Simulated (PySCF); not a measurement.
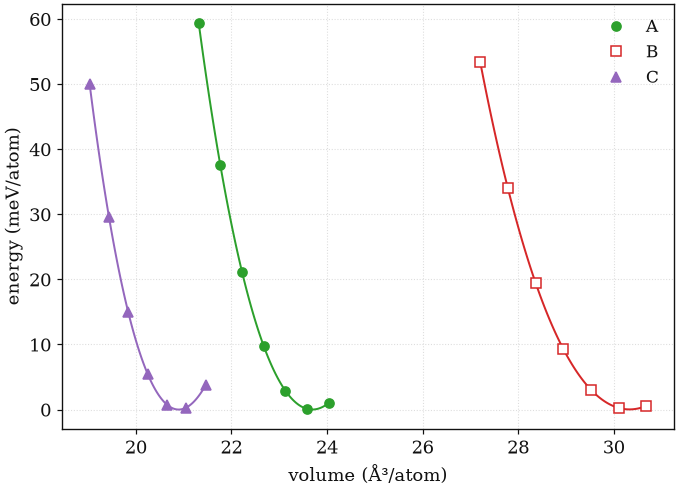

The figure shows the energy against volume, with one curve for each compound, for AlAs, AlP and CdSe (all in space group F-43m (No. 216)). The labels are replaced by letters.

Computed with PySCF 2.14.0: periodic DFT in Gaussian orbitals, no spin polarisation; energies at scaled volumes of the given cell, shape and fractions fixed, counted from the fit's minimum, third-order Birch-Murnaghan fit. Level: PBE.

```tsv
setting	value
occupations	Fermi–Dirac
smearing width	0.05 eV
potentials	DZVP MOLOPT SR/GTH PBE
```

> Which letter stands for which compound?

A: AlAs; B: CdSe; C: AlP.

Limits of the calculation: coarse k mesh (CdSe).

Time and hardware: 3 timed runs behind this took 18 to 26 min of wall time each, on 2 to 4 threads of Intel Xeon at 2.5 GHz (Skylake/Cascade Lake) or Intel Xeon at 2.7 GHz. Shared hosts.
